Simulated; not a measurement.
A series of calculations on TaC

## 1. Vibrations

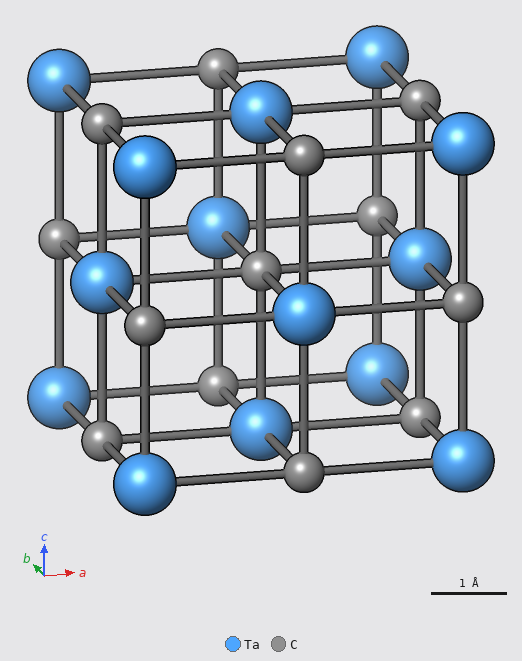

Normal modes of crystalline TaC at 0.98 times its rest volume, space group Fm-3m (No. 225), at the zone centre. The picture is a ball-and-stick view of the conventional cell (4 times the calculation's cell), seen slightly off an axis. Lengths and directions refer to the drawn axes.

These are results of DFT PBE, scalar-relativistic, plane waves, PAW, not measurements.

Input
```yaml
crystal:
  lattice:
    - [0.0, 2.223141544, 2.223141544]
    - [2.223141544, 0.0, 2.223141544]
    - [2.223141544, 2.223141544, 0.0]
  atoms:
    - { symbol: Ta, position: [0.0, 0.0, 0.0] }
    - { symbol: C, position: [0.5, 0.5, 0.5] }
basis:
  ecutwfc: 420
kpoints:
  mp_grid: { grid: [16, 16, 16] }
hamiltonian:
  xc: pbe
scf:
  occupations: { method: fermi_dirac, width: 0.15 }
output:
  eigenvalues: true
phonons:
  method: dfpt
  eigenvectors: true
```

Run as
```bash
dft run input.yaml --threads 1 --pin off --max-ram 3072MiB --backend cpu --events-out ev --progress --plain --runs-dir out
```

The frequencies depend somewhat on the k-mesh and the smearing.

Give the spectrum at this point.

Answer. The calculation's cell holds 2 atoms, so there are 3 optical modes, in 1 level. The optical modes span T₁u. No level is unstable.

| level | symmetry | frequency (cm⁻¹) | activity |
| --- | --- | --- | --- |
| 1 | T₁u | 559 | infrared-active |

In this calculation the crystal has no gap, so free carriers would screen its infrared response.

The displacement patterns (one member of each degenerate set):

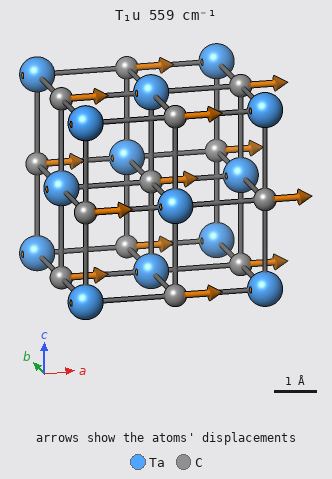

## 2. One mode

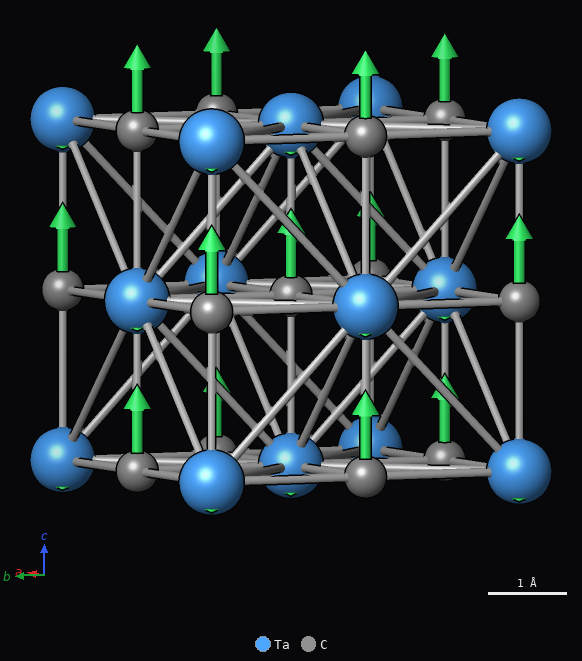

One vibrational mode of a crystal of TaC relaxed at 18 GPa at the zone centre. The green arrows give the relative displacements of the atoms. The picture is a ball-and-stick view of the conventional cell (4 times the calculation's cell), seen from a free direction. Lengths and directions refer to the drawn axes.

The calculation used an electronic-structure code, DFT PBE, scalar-relativistic, plane waves, PAW.

Input
```yaml
crystal:
  lattice:
    - [0.0, 2.2010864624, 2.2010864624]
    - [2.2010864624, 0.0, 2.2010864624]
    - [2.2010864624, 2.2010864624, 0.0]
  atoms:
    - { symbol: Ta, position: [0.0, 0.0, 0.0] }
    - { symbol: C, position: [0.5, 0.5, 0.5] }
basis:
  ecutwfc: 420
kpoints:
  mp_grid: { grid: [16, 16, 16] }
hamiltonian:
  xc: pbe
scf:
  occupations: { method: fermi_dirac, width: 0.15 }
output:
  eigenvalues: true
phonons:
  method: dfpt
  eigenvectors: true
```

Command:
```bash
dft run input.yaml --threads 1 --pin off --max-ram 3072MiB --backend cpu --events-out ev --progress --plain --runs-dir out
```

The frequencies depend somewhat on the k-mesh and the smearing.

Give the symmetry, activity and frequency of this mode.

Answer. This is the T₁u mode (triply degenerate; one member of the set is drawn) at 73.4 meV, the only optical level, infrared-active by symmetry. The C sublattice moves against the Ta sublattice, along c; it stretches short C–Ta bonds (2.20 Å); the kinetic energy is shared as C 94 %, Ta 6 %. In this calculation the crystal has no gap, so free carriers would screen its infrared response.

## 3. One mode

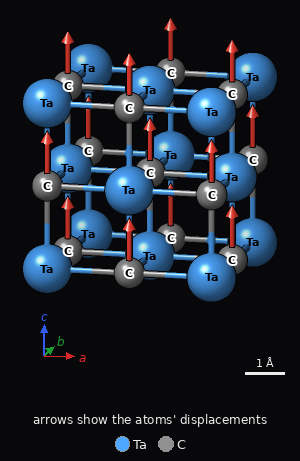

One vibrational mode of solid TaC relaxed at 7 GPa at the zone centre. The red arrows give the relative displacements of the atoms. The picture is a ball-and-stick view of the conventional cell (4 times the calculation's cell), seen slightly off an axis. Lengths and directions refer to the drawn axes.

Computed with an electronic-structure code, DFT PBE, scalar-relativistic, plane waves, PAW. Settings: plane-wave cutoff 420 eV; k-point mesh 16 × 16 × 16; occupations fermi dirac; smearing width 0.15 eV; target pressure 7 GPa; no spin polarisation.

The frequencies depend somewhat on the k-mesh and the smearing.

Question: Describe the mode and give its frequency.

Answer: This is the T₁u mode (triply degenerate; one member of the set is drawn) at 560 cm⁻¹, the only optical level, infrared-active by symmetry. The C sublattice moves against the Ta sublattice, along c; it stretches short C–Ta bonds (2.22 Å); the kinetic energy is shared as C 94 %, Ta 6 %. In this calculation the crystal has no gap, so free carriers would screen its infrared response.

## 4. Softest mode

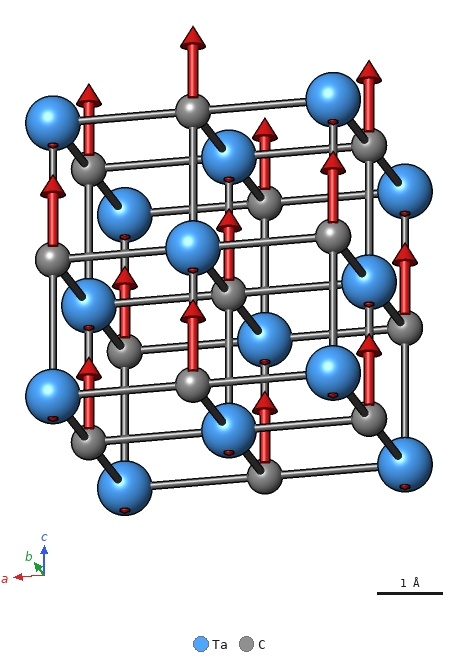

The lowest optical mode of crystalline TaC, space group Fm-3m (No. 225), at the zone centre. Displacements are drawn as red arrows; their common scale and sign are arbitrary. The picture is a ball-and-stick view of the conventional cell (4 times the calculation's cell), seen from a free direction. Lengths and directions refer to the drawn axes.

Theory: DFT PBE, scalar-relativistic, plane waves, PAW.

Input
```yaml
crystal:
  lattice:
    - [0.0, 2.2381632263, 2.2381632263]
    - [2.2381632263, 0.0, 2.2381632263]
    - [2.2381632263, 2.2381632263, 0.0]
  atoms:
    - { symbol: Ta, position: [0.0, 0.0, 0.0] }
    - { symbol: C, position: [0.5, 0.5, 0.5] }
basis:
  ecutwfc: 420
kpoints:
  mp_grid: { grid: [16, 16, 16] }
hamiltonian:
  xc: pbe
scf:
  occupations: { method: fermi_dirac, width: 0.15 }
output:
  eigenvalues: true
phonons:
  method: dfpt
  eigenvectors: true
```

Run as
```bash
dft run input.yaml --threads 1 --pin off --max-ram 3072MiB --backend cpu --events-out ev --progress --plain --runs-dir out
```

The frequencies depend somewhat on the k-mesh and the smearing.

**Is this crystal at a minimum with respect to the drawn distortion?**

Yes: this softest mode has a real frequency, and so have all others here. That speaks for this wave vector alone: the rest of the zone isn't judged here. This is the T₁u mode (triply degenerate; one member of the set is drawn) at 537 cm⁻¹, the only optical level, infrared-active by symmetry. The C sublattice moves against the Ta sublattice, along c; it stretches short C–Ta bonds (2.24 Å); the kinetic energy is shared as C 94 %, Ta 6 %. In this calculation the crystal has no gap, so free carriers would screen its infrared response.

## 5. Softest mode

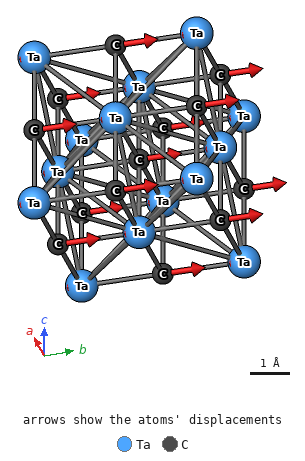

The lowest optical mode of solid TaC relaxed at 35 GPa, space group Fm-3m (No. 225), at the zone centre. Displacements are drawn as red arrows; their common scale and sign are arbitrary. Style: ball-and-stick. Shown: the conventional cell (4 times the calculation's cell), from a free direction. Lengths and directions refer to the drawn axes.

Level of theory: DFT PBE, scalar-relativistic, plane waves, PAW. Settings: plane-wave cutoff 420 eV; k-point mesh 16 × 16 × 16; occupations fermi dirac; smearing width 0.15 eV; target pressure 35 GPa; no spin polarisation.

The frequencies depend somewhat on the k-mesh and the smearing.

Is this crystal at a minimum with respect to the drawn distortion?

Yes: this softest mode has a real frequency, and so have all others here. That speaks for this wave vector alone: the rest of the zone isn't judged here. This is the T₁u mode (triply degenerate; one member of the set is drawn) at 636 cm⁻¹, the only optical level, infrared-active by symmetry. The C sublattice moves against the Ta sublattice, along b; it stretches short C–Ta bonds (2.17 Å); the kinetic energy is shared as C 94 %, Ta 6 %. In this calculation the crystal has no gap, so free carriers would screen its infrared response.

Timing: 5 timed runs behind this (PBE phonon) needed 20 to 23 s of wall time each (median 22 s), on one thread of Intel Xeon Platinum 8488C (Sapphire Rapids). The hosts were shared with other jobs. The program was a development build.
